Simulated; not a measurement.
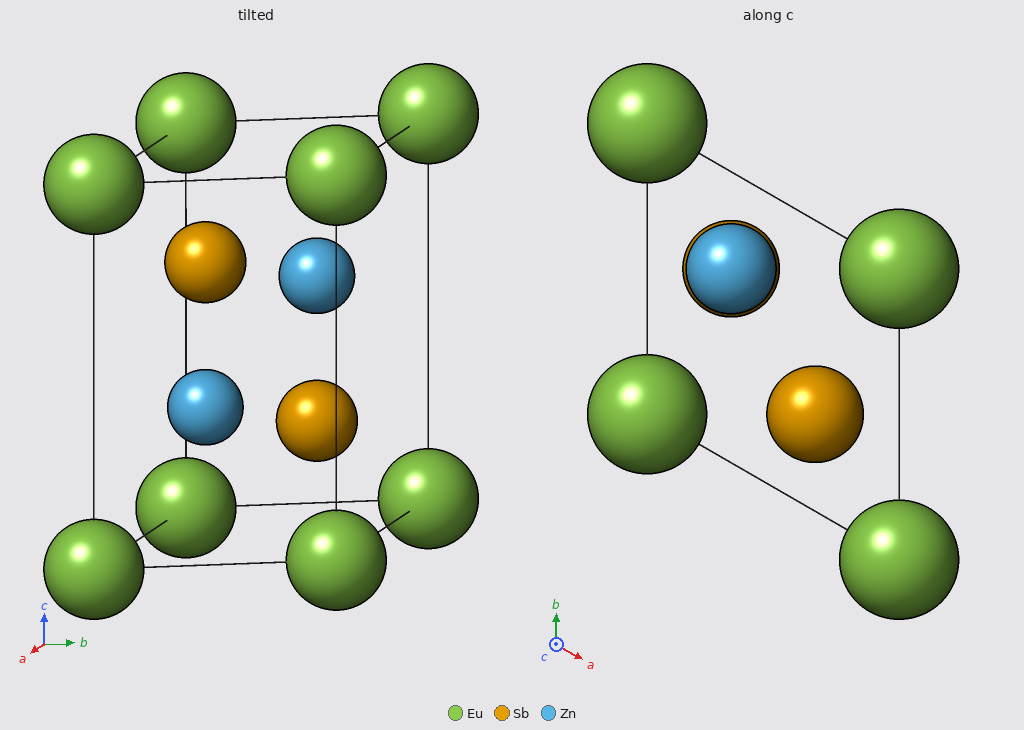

Crystal structure, spheres-only style, seen slightly off an axis and along the c axis. The conventional unit cell is drawn as a box.

EuZn$_{2}$Sb$_{2}$, CaAl₂Si₂ type, space group P-3m1 (No. 164), a = 4.557 Å, b = 4.557 Å, c = 7.448 Å, α = 90.00°, β = 90.00°, γ = 120.00°. Source of the structure: a structure listed in the Materials Project. Earlier steps of the study, as a rule a relaxation of our own, may have changed the cell and positions, so they can lie some per cent off the listed ones. An electronic-structure calculation with the program was run on it.

This one geometry was computed with an electronic-structure code (DFT, plane waves, PAW) at four levels of theory: PBEsol, PBE with spin-orbit coupling, LDA and r2SCAN.

Q: Which level gives the highest pressure at this volume, and what does that say about its equilibrium volume?

A: Highest: PBE with spin-orbit coupling (-0.1 GPa), which points to the largest equilibrium volume. Lowest, with the smallest volume: LDA (-4.7 GPa). Levels within 0.5 GPa of each other can't be told apart.

Q: How does the band gap change with the level of theory?

A: All levels give a metal.

Q: Collect the results in a table.

A:
| level | cutoff (eV) | k-mesh of the run's cell | gap (eV) | pressure (GPa) | absolute moment (μB/atom) |
| --- | --- | --- | --- | --- | --- |
| PBEsol | 420 | 8×8×4 | metal | -2.8 | 1.42 |
| PBE with spin-orbit coupling | 420 | 8×8×4 | metal | -0.1 | 1.42 |
| LDA | 420 | 8×8×4 | metal | -4.7 | 1.42 |
| r2SCAN | 500 | 8×8×4 | metal | -0.9 | 1.44 |

Gaps are taken on the k-mesh, the band path or extra points of each run.

Wall-clock times with 5 atoms in the input: PBEsol single point, 10 s; LDA single point, 11 s; r2SCAN single point, 37 s; PBE single point with spin-orbit coupling, 95 s. They ran on 4 threads of Arm Neoverse V2. Launch command: `dft run input.yaml --threads 4 --pin off --max-ram 7168MiB --backend cpu --events-out ev --progress --plain --runs-dir out`. The times give a sense of scale, and aren't a controlled comparison. The hosts were shared, so the times are rough. The program was a development build.
